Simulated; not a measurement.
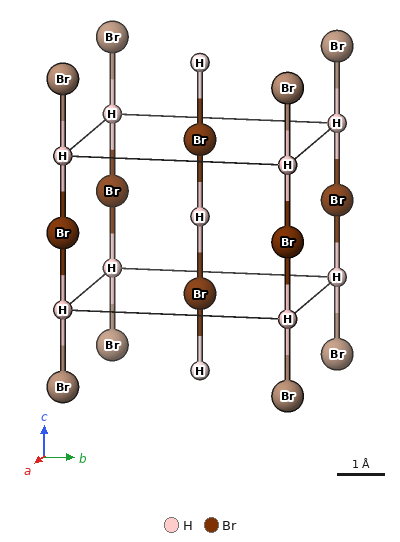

The input geometry (ball-and-stick view of the cell 2 times as large as that of the calculation, set on its symmetry axes, seen slightly off an axis; neighbours outside the cell are drawn fainter). An atom can appear more than once, as a periodic image.

Geometry relaxation of HBr

System: HBr (I4/mmm, 2 atoms in the cell).
Method: DFT LDA, scalar-relativistic, plane waves, PAW, no spin polarisation.

The structure derives from an entry of the Crystallography Open Database. It belongs to a series of runs on one base structure; here: volume × 1.02, shape and atoms relaxed.

**What the program printed**
```
Warning: 8 symmetry operations that the atoms keep within the bar at which the run's group was sought (crystal.symmetry.tolerance 1.0e-5, or twice it) were not taken beside the 8 unitary ones that the detection took (of a slab, those that keep its plane). If the more symmetric cell is meant, write the vectors of crystal.lattice to more decimals, or, with the positions in fractional coordinates, give it by lengths and angles (which lays the cell in the standard orientation, to which the deck's other Cartesian keys then refer), with the lengths that are meant to be equal typed equal, the angles likewise, and each angle that the symmetry fixes typed at its exact value (of a frozen-density pass: in the run whose state it reads). The detection then takes those 8 too, where the atoms keep them as a group. The lattice (crystal.lattice as typed, or as saved on a frozen-density pass laid at its state's geometry) misses each of them by more than the tolerance, the farthest off changing a squared length by the fraction 1.1e-5. The run does not impose them: its cell is that one, or, where this deck is also told that its lattice was moved onto its group, that cell laid onto the operations that were taken. If the cell is strained on purpose, what lies past the tolerance is rightly left out.
Engine: dft, aarch64-unknown-linux-gnu
Pseudopotentials: kind: paw
Pseudopotential: H, paw, valence charge 1, recommended cutoff 420 eV (normal), H.paw
Pseudopotential: Br, paw, valence charge 7, recommended cutoff 420 eV (normal), Br.paw
Functional definition: SPW92
  exchange = slater_x
  correlation = pw_c
Crystal: 2 atoms, lattice volume = 40.658 Å³
Basis set: ecut = 420 eV, 817 PW (Γ)
Bands: 8, of which v1, the nominal top of the filled ones, is band 4 counted from 1 (3 counted from 0)
Symmetry: 8 space group operations
k-points: 171 of 1000
Non-local potential: H, projectors of the file, l = 0: 2, l = 1: 1
Non-local potential: Br, projectors of the file, l = 0: 2, l = 1: 2, l = 2: 2
PAW form: soft (Blöchl's): semilocal exchange-correlation on the pseudo side does not see the compensation charge
PAW frozen core: Br, regenerated for the run's functional, and the local potential with it (the file was generated under x = pbe(κ = 0.804, μ = 0.2195149727645171), c = pbe(β = 0.06672455060314922))
PAW one-centre angular grid: H, 110 points (default); XC on 64 Gauss nodes
PAW one-centre angular grid: Br, 110 points (default); XC on 64 Gauss nodes
Initial density: superposition of atomic densities (neutral atoms: chi_scale 0, normalization atom), corrected by the library's trained network
Initial wavefunctions: pseudopotential atomic-orbital guess
Functional: x = slater, c = lda
SCF iter   1: F=—  HF=-2709.371056 eV  |F-HF|=—  |Δ(HF+E_count)|=         —  Δρ=1.16e-2  dr2=3.96e-2  ethr=1.77e-3  ⟨swp⟩=6.4  Hψ=10554  notcnv=0  defer=327
preconditioner: auto → none  [insulator: Δε(μ)=1.117 eV  Ē_g=14.175 eV  n_scr=4 (ndim 8)  ℏωp=16.5 eV  f_vac=0.044  ε∞_Penn≈2.4]
SCF iter   2: F=—  HF=-2709.358423 eV  |F-HF|=—  |Δ(HF+E_count)|=   1.26e-2  Δρ=3.37e-3  dr2=2.90e-3  ethr=4.95e-4  ⟨swp⟩=2.0  Hψ=2938  notcnv=0  defer=322
SCF iter   3: F=—  HF=-2709.357666 eV  |F-HF|=—  |Δ(HF+E_count)|=   7.57e-4  Δρ=8.50e-4  dr2=1.59e-4  ethr=3.62e-5  ⟨swp⟩=2.3  Hψ=1811  notcnv=0  defer=340
SCF iter   4: F=—  HF=-2709.357645 eV  |F-HF|=—  |Δ(HF+E_count)|=   2.10e-5  Δρ=1.02e-4  dr2=1.73e-6  ethr=1.99e-6  ⟨swp⟩=2.1  Hψ=1842  notcnv=0  defer=328
SCF iter   5: F=—  HF=-2709.357645 eV  |F-HF|=—  |Δ(HF+E_count)|=   2.46e-9  Δρ=1.22e-5  dr2=4.35e-8  ethr=2.17e-8  ⟨swp⟩=2.7  Hψ=2104  notcnv=0  defer=229
SCF iter   6: F=-2709.357645 eV  HF=-2709.357645 eV  |F-HF|=2.94e-9  |Δ(HF+E_count)|=   3.38e-9  Δρ=3.19e-6  dr2=4.22e-9  ethr=5.43e-10  ⟨swp⟩=10.0  Hψ=11283  notcnv=0
SCF 1 converged in 6 iterations: F = -2709.357645 eV  dr2 = 4.22e-9
  greatest PAW one-centre occupation: 0.907 electrons in one spin orbital (limit 2), on the Br atom at site 1 (counted from 0), in its partial waves of l = 0
relax step   1: F+E_penalty+E_count = -2709.35764468 eV  Δ(F+E_penalty+E_count) = +0.000e0 eV  max|allowed force component| = 1.302e-29 eV/Å  Δτ_max = 0.0000 Å  P = -0.645 GPa  Ω = 40.658 Å³  fix = [volume]  reactions: volume -0.645 GPa  (6 SCF iters, dr2 threshold 1.00e-7 eV, accepted)
Basis set: ecut = 420 eV, 825 PW (Γ)
Initial density: handed on by an earlier stage of this run
Initial wavefunctions: those handed on with the density
iter 1 solved again at ethr=8.68e-7 eV; its pass at ethr=3.10e-3 eV (dr2=6.94e-5 eV) is discarded
SCF iter   1: F=—  HF=-2709.358907 eV  |F-HF|=—  |Δ(HF+E_count)|=         —  Δρ=6.02e-4  dr2=1.33e-4  ethr=8.68e-7  ⟨swp⟩=3.1  Hψ=11283  notcnv=0  defer=340
eigensolver tolerance schedule calibrated: the retry pair's looser diagonalisation under-reported the residual by θ = 0.48 (0.13/decade); ethr = c·dr2/N_el runs at the constant in force after the calibration composes with the one it found (an armed cap, an earlier calibration), c = 5.5e-2
preconditioner: auto → none  [insulator: Δε(μ)=0.954 eV  Ē_g=14.183 eV  n_scr=4 (ndim 8)  ℏωp=16.5 eV  f_vac=0.030  ε∞_Penn≈2.3]
SCF iter   2: F=—  HF=-2709.358853 eV  |F-HF|=—  |Δ(HF+E_count)|=   5.44e-5  Δρ=2.17e-4  dr2=1.27e-5  ethr=8.68e-7  ⟨swp⟩=2.9  Hψ=2181  notcnv=0  defer=341
SCF iter   3: F=-2709.358848 eV  HF=-2709.358848 eV  |F-HF|=2.06e-8  |Δ(HF+E_count)|=   4.45e-6  Δρ=2.82e-5  dr2=1.26e-7  ethr=1.38e-9  ⟨swp⟩=13.0  Hψ=14560  notcnv=0
SCF 2 converged in 3 iterations: F = -2709.358848 eV  dr2 = 1.26e-7
relax step   2: F+E_penalty+E_count = -2709.35884842 eV  Δ(F+E_penalty+E_count) = -1.204e-3 eV  max|allowed force component| = 4.930e-32 eV/Å  Δτ_max = 0.0000 Å  P = -0.231 GPa  Ω = 40.658 Å³  energy of the carried Pulay correction = -8.126e-6 eV  fix = [volume]  reactions: volume -0.231 GPa  (3 SCF iters, dr2 threshold 2.00e-7 eV, accepted)
iter 1 solved again at ethr=3.98e-8 eV; its pass at ethr=3.10e-3 eV (dr2=3.19e-6 eV) is discarded
SCF iter   1: F=—  HF=-2709.358881 eV  |F-HF|=—  |Δ(HF+E_count)|=         —  Δρ=1.37e-4  dr2=5.49e-6  ethr=3.98e-8  ⟨swp⟩=3.1  Hψ=10847  notcnv=0  defer=37
preconditioner: auto → none  [insulator: Δε(μ)=0.979 eV  Ē_g=14.188 eV  n_scr=4 (ndim 8)  ℏωp=16.5 eV  f_vac=0.031  ε∞_Penn≈2.3]
SCF iter   2: F=—  HF=-2709.358879 eV  |F-HF|=—  |Δ(HF+E_count)|=   1.91e-6  Δρ=5.46e-5  dr2=6.11e-7  ethr=3.98e-8  ⟨swp⟩=2.7  Hψ=2149  notcnv=0  defer=28
SCF iter   3: F=-2709.358879 eV  HF=-2709.358879 eV  |F-HF|=1.46e-9  |Δ(HF+E_count)|=   1.29e-7  Δρ=7.85e-6  dr2=1.03e-8  ethr=8.87e-10  ⟨swp⟩=12.6  Hψ=12645  notcnv=0
SCF 3 converged in 3 iterations: F = -2709.358879 eV  dr2 = 1.03e-8
relax step   3: F+E_penalty+E_count = -2709.35887856 eV  Δ(F+E_penalty+E_count) = -3.014e-5 eV  max|allowed force component| = 0.000e0 eV/Å  Δτ_max = 0.0000 Å  P = -0.150 GPa  Ω = 40.658 Å³  energy of the carried Pulay correction = -9.691e-6 eV  fix = [volume]  reactions: volume -0.150 GPa  (3 SCF iters, dr2 threshold 7.10e-8 eV, accepted)
Initial wavefunctions: pseudopotential atomic-orbital guess (no wavefunctions were taken with the density)
iter 1 solved again at ethr=3.88e-6 eV; its pass at ethr=3.10e-3 eV (dr2=3.10e-4 eV) is discarded
SCF iter   1: F=—  HF=-2709.358891 eV  |F-HF|=—  |Δ(HF+E_count)|=         —  Δρ=2.89e-5  dr2=2.93e-8  ethr=3.88e-6  ⟨swp⟩=3.1  Hψ=13909  notcnv=0  defer=340
eigensolver tolerance schedule: the retry pair's looser diagonalisation over-reported the residual by 10587.06 of it (diagonalisation noise at an unbounded share of the residual, at the tolerance the schedule requests for it); recorded, not acted on — ethr = c·dr2/N_el stays at c = 1.0e-1
preconditioner: auto → none  [insulator: Δε(μ)=0.981 eV  Ē_g=14.188 eV  n_scr=4 (ndim 8)  ℏωp=16.5 eV  f_vac=0.031  ε∞_Penn≈2.3]
SCF iter   2: F=—  HF=-2709.358893 eV  |F-HF|=—  |Δ(HF+E_count)|=   1.62e-6  Δρ=1.46e-5  dr2=7.09e-9  ethr=3.66e-10  ⟨swp⟩=3.9  Hψ=2911  notcnv=0  defer=325
SCF iter   3: F=—  HF=-2709.358893 eV  |F-HF|=—  |Δ(HF+E_count)|=   1.04e-7  Δρ=6.79e-6  dr2=1.32e-9  ethr=8.87e-11  ⟨swp⟩=1.1  Hψ=1390  notcnv=0  defer=325
SCF iter   4: F=—  HF=-2709.358893 eV  |F-HF|=—  |Δ(HF+E_count)|=   2.94e-8  Δρ=3.67e-7  dr2=3.96e-11  ethr=1.64e-11  ⟨swp⟩=2.3  Hψ=2019  notcnv=0  defer=325
SCF iter   5: F=—  HF=-2709.358893 eV  |F-HF|=—  |Δ(HF+E_count)|=  1.32e-11  Δρ=1.86e-7  dr2=8.61e-12  ethr=4.95e-13 (applied; sched 1.00e-12)  ⟨swp⟩=2.3  Hψ=1927  notcnv=0  defer=325
SCF iter   6: F=—  HF=-2709.358893 eV  |F-HF|=—  |Δ(HF+E_count)|=  2.73e-12  Δρ=1.10e-7  dr2=2.97e-12  ethr=1.08e-13 (applied; sched 1.00e-12)  ⟨swp⟩=1.1  Hψ=1428  notcnv=0  defer=325
SCF iter   7: F=-2709.358893 eV  HF=-2709.358893 eV  |F-HF|=0.00e0  |Δ(HF+E_count)|=  1.36e-12  Δρ=1.65e-8  dr2=5.94e-14  ethr=1.00e-12  ⟨swp⟩=8.2  Hψ=9545  notcnv=0
SCF 4 converged in 7 iterations: F = -2709.358893 eV  dr2 = 5.94e-14
relax step   4: F+E_penalty+E_count = -2709.35889322 eV  Δ(F+E_penalty+E_count) = -1.466e-5 eV  max|allowed force component| = 3.944e-31 eV/Å  Δτ_max = 0.0000 Å  P = -0.150 GPa  Ω = 40.658 Å³  fix = [volume]  reactions: volume -0.150 GPa  stress off target by 1.15e-3 GPa on what of the cell is left free  SCF on the basis re-selected at this cell (its energy is not comparable with the rows above)  (7 SCF iters)
```

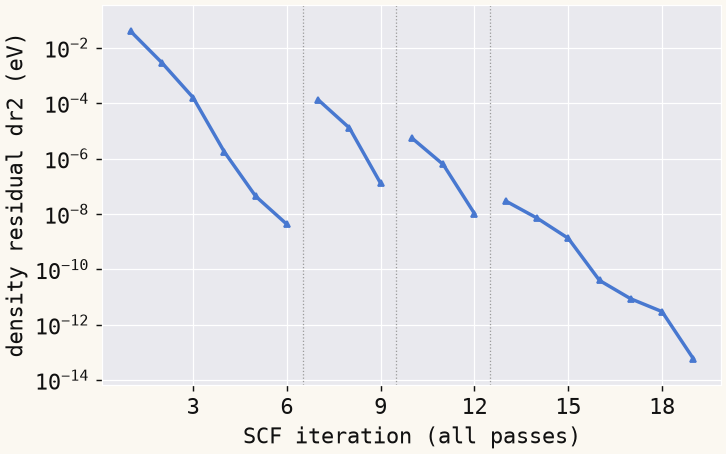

Convergence of the self-consistent field: density residual dr2 against the SCF iteration. The dotted lines part the SCF passes of the relaxation: geometry steps, rejected trials and re-solves on a re-selected basis. The passes take 6, 3, 3 and 7 iterations.

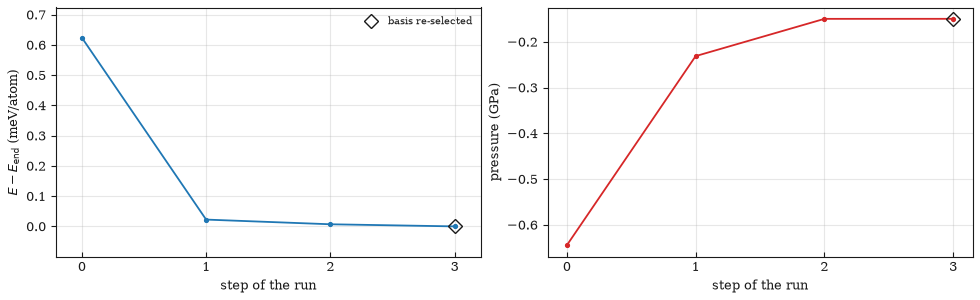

Progress of the relaxation, step by step (the first geometry is step 0 here and step 1 in the log).

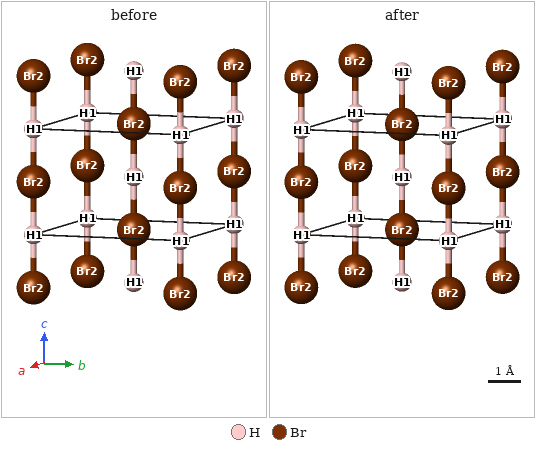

Before (left) and after (right) the relaxation, at one scale (ball-and-stick view of the cell 2 times as large as that of the calculation, set on its symmetry axes, with bonded neighbours outside it, seen slightly off an axis). No atom moves by more than 0.005 Å relative to the cell. The drawn cell changes at constant volume: a = b 4.924 → 4.939 Å (+0.3 %), c 3.354 → 3.333 Å (−0.6 %). Among the contacts that change: H1–Br2 1.677 → 1.667 Å. The space group stays I4/mmm (No. 139). After 2 geometry steps the energy has fallen by 0.6 meV per atom. All forces vanish by symmetry, so only the cell relaxes. The pressure goes from −0.64 to −0.15 GPa. A last SCF at the same geometry on a re-selected plane-wave basis shifts the energy by next to nothing (0.0 meV per atom). (Atoms are counted from 1 in the order of the input.)

```
basis re-selected at this cell: Δ(F+E_penalty+E_count) = -1.466e-5 eV, ΔP = +0.000 GPa vs the last step (what re-selecting the basis moved, of the pressure what is left beyond the Pulay correction that the steps carried, after the strain that the cell walked since its last selection, with what the two solves' SCF thresholds leave and, on support functions, any second-order correction that the steps lacked; it is no measure of the basis error at this ecutwfc). This SCF's stress stands 1.15e-3 GPa from its target on what of the cell is left free (relax.cell.stress_tol is 1.00e-2 GPa) and its largest allowed force component is 3.94e-31 eV/Å (relax.f_tol is 1.00e-3 eV/Å): within both
SCF converged after 7 iterations
Free energy (F): -2709.358893 eV
Harris-Foulkes:  -2709.358893 eV  (|F-HF|=0.00e0)
Internal energy: -2709.358893 eV  (E = F + TS)
E sigma→0 (E₀):  -2709.358893 eV
Fermi energy:    0.145288 eV
--- Per-component energies (eV) ---
  E_band       = -40.176071
  E_kinetic    = 145.603498
  E_local      = -268.114070  (includes V_loc(G=0)·N_el)
  E_nonlocal   = 73.124578
  E_hartree    = 68.551610
  E_xc         = -269.278130
  E_vxc        = -115.335663  (∫ρ·V_xc dr)
  E_paw        = -2161.030724  (= ΣΔE_a)
  E_vpaw       = -12.556761  (= ΣTr[D̂ρ^β])
  E_aug_tail   = -0.000874  (compensation charges beyond the density's cutoff)
  E_ewald      = -298.421291
  E_core_change = 0.206511  (= ΣΔE_core)
  E_smearing   = -0.000000  (= −TS)
  E_closure    = 0.000000  (closes the sum)
  Σ components = -2709.358893   (vs F -2709.358893, Δ=0.00e0)
--- Forces (eV/Å), atoms counted from 1 ---
  atom   1  H      0.00000000     0.00000000    -0.00000000
  atom   2  Br     0.00000000     0.00000000     0.00000000
  max |Σ_I F_I| component: 7.89e-31 eV/Å
--- Stress (GPa, compression-positive) ---
       -0.148544       0.000000       0.000000
        0.000000      -0.150247       0.000000
        0.000000       0.000000      -0.150282
  P = ⅓ Tr σ = -0.1497 GPa (-1.497 kbar)
--- Band table (eV; the first three rows and the last of 171) ---
  k-point 0: bands = ["-14.6910", "-0.4091", "-0.1049", "-0.1049", "1.7406", "5.8605", "9.6485", "14.6270"]
  k-point 1: bands = ["-14.5819", "-1.9308", "-0.1701", "-0.1333", "3.4784", "6.1824", "9.8471", "12.7328"]
  k-point 2: bands = ["-14.2705", "-3.9244", "-0.3048", "-0.1997", "6.0513", "7.0184", "9.8941", "11.1259"]
  k-point 170: bands = ["-14.4139", "-2.5309", "-0.6292", "0.1362", "1.4480", "9.0153", "10.7988", "13.0552"]
--- Relaxed structure (3 steps of the walk, 3 accepted, 1 SCFs on fresh bases) ---
  F+E_penalty+E_count = -2709.35889322 eV   max|allowed force component| = 3.944e-31 eV/Å   (the final SCF, on the basis selected at the relaxed cell)
  cell:  # Å, volume = 40.6575 Å³
    - [0.0, 3.4924892734063437, 3.4924974563299265]
    - [1.6666317211542188, 0.0, 3.4924974563299265]
    - [1.6666317211542188, 3.4924892734063437, 0.0]
  atoms:
    - { symbol: H, position: [3.144397432003835e-48, 3.144397432003835e-48, -3.144397432003835e-48] }
    - { symbol: Br, position: [0.4999999999999999, 0.5, 0.5] }
```

**Trajectory as extended XYZ (Å, eV, eV/Å), 4 frames, from step=1 to step=4**
```
2
Lattice="0.0000 3.4816 3.4816 1.6771 0.0000 3.4816 1.6771 3.4816 0.0000" Properties=species:S:1:pos:R:3:forces:R:3 step=1 energy=-2709.35765 pressure_GPa=-0.64
H     0.0000    0.0000    0.0000    0.0000   0.0000   0.0000
Br    1.6771    3.4816    3.4816    0.0000   0.0000   0.0000
2
Lattice="0.0000 3.4907 3.4907 1.6683 0.0000 3.4907 1.6683 3.4907 0.0000" Properties=species:S:1:pos:R:3:forces:R:3 step=2 energy=-2709.35885 pressure_GPa=-0.23
H     0.0000    0.0000    0.0000    0.0000   0.0000   0.0000
Br    1.6683    3.4907    3.4907    0.0000   0.0000   0.0000
2
Lattice="0.0000 3.4925 3.4925 1.6666 0.0000 3.4925 1.6666 3.4925 0.0000" Properties=species:S:1:pos:R:3:forces:R:3 step=3 energy=-2709.35888 pressure_GPa=-0.15
H     0.0000    0.0000    0.0000    0.0000   0.0000   0.0000
Br    1.6666    3.4925    3.4925    0.0000   0.0000   0.0000
2
Lattice="0.0000 3.4925 3.4925 1.6666 0.0000 3.4925 1.6666 3.4925 0.0000" Properties=species:S:1:pos:R:3:forces:R:3 step=4 energy=-2709.35889 pressure_GPa=-0.15
H     0.0000    0.0000    0.0000    0.0000   0.0000   0.0000
Br    1.6666    3.4925    3.4925    0.0000   0.0000   0.0000
```

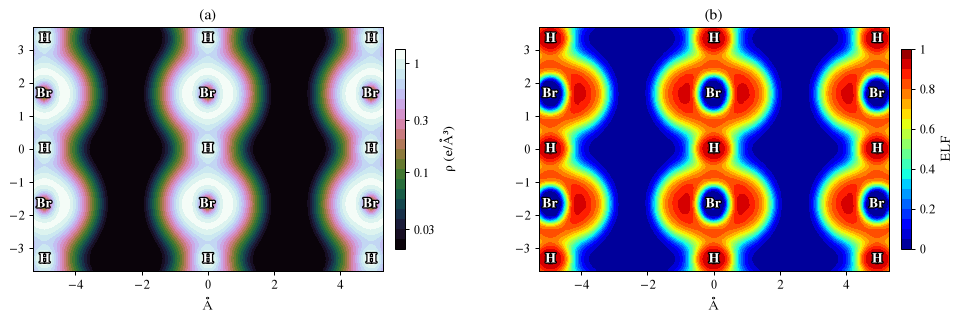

(a) valence electron density; (b) ELF on the (100) plane of the conventional cell. The section cuts through H and Br sites. Br–H (1.67 Å): ρ at the midpoint is about 1 e/Å³, with its minimum of 0.71 e/Å³ about 1.2 Å from Br; the ELF climbs to about 0.95 towards the hydrogen, as it does in any bond to H. Away from the nuclei the density in this plane falls to 0.007 e/Å³ at its lowest. The plotted fields are those of the smooth pseudo-waves, so they aren't physical inside the PAW spheres.

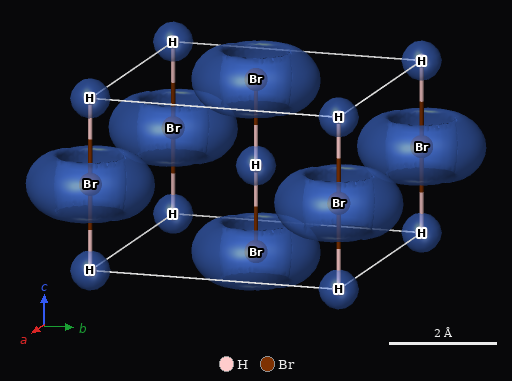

Isosurface of the ELF at 0.85 (blue), seen slightly off an axis. Only the valence region is drawn (cores and ρ < 0.01 e/Å³ removed). Sticks mark near contacts. The outline is the cell set on symmetry axes. Profiles from the grid: Br–H (1.67 Å): the ELF climbs to about 0.95 towards the hydrogen.

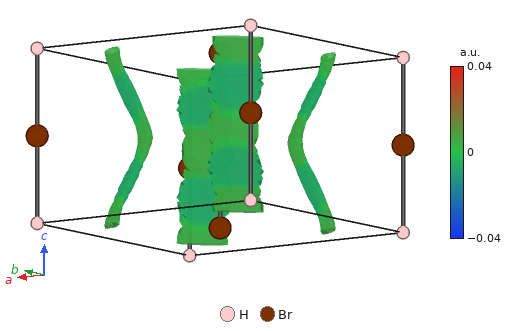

Non-covalent interaction (NCI) plot: the surface where the reduced density gradient is 0.5, for densities under 0.05 a.u., coloured by sign(λ₂)ρ; seen at an oblique angle. The outline is the cell set on symmetry axes. Extended surface: weak, van der Waals-like contact (green) (×4).

The run was set up as follows.

**Input**
```yaml
crystal:
  lattice:
    - [0.0, 3.4816164797, 3.4816350316]
    - [1.677052468, 0.0, 3.4816350316]
    - [1.677052468, 3.4816164797, 0.0]
  atoms:
    - { symbol: H, position: [0.0, 0.0, 0.0] }
    - { symbol: Br, position: [0.5, 0.5, 0.5] }
basis:
  ecutwfc: 420
kpoints:
  mp_grid: { grid: [10, 10, 10] }
hamiltonian:
  xc: lda
scf:
  occupations: { method: fixed }
output:
  forces: true
  stress: true
  eigenvalues: true
  write_density: true
  write_potential: true
  elf: true
  volumetric_format: npy
relax:
  adjacent_minimum: "off"
  f_tol: 0.001
  max_steps: 60
  cell: { stress_tol: 0.01, fix: [volume] }
```

Launch command:
```bash
dft run input.yaml --threads 1 --pin off --max-ram 3072MiB --backend cpu --events-out ev --progress --plain --runs-dir out
```

**Summary**

```json
{"quantity": "outcome", "value": "converged"}
{"quantity": "space group (tolerance 0.01 Å)", "value": "I4/mmm (139)"}
{"quantity": "electrons treated", "value": "8"}
{"quantity": "free energy", "value": "−2709.3589 eV"}
{"quantity": "Fermi energy", "value": "0.145 eV"}
{"quantity": "gap on the k-point mesh", "value": "0.98 eV"}
{"quantity": "pressure", "value": "−0.15 GPa"}
{"quantity": "final volume", "value": "40.66 Å³"}
{"quantity": "largest force (length of the vector) at the end", "value": "under 0.001 eV/Å"}
{"quantity": "final cell", "value": "a = 4.939 Å, b = 3.870 Å, c = 3.870 Å, α = 79.31°, β = 50.34°, γ = 50.34°"}
{"quantity": "hardware", "value": "1 thread of Arm Neoverse V2, 24 GiB of memory available, shared host"}
{"quantity": "wall time", "value": "13 s"}
{"quantity": "peak memory", "value": "0.34 GiB"}
```

**Notes**

The program warns: near-symmetries of the structure were not used.
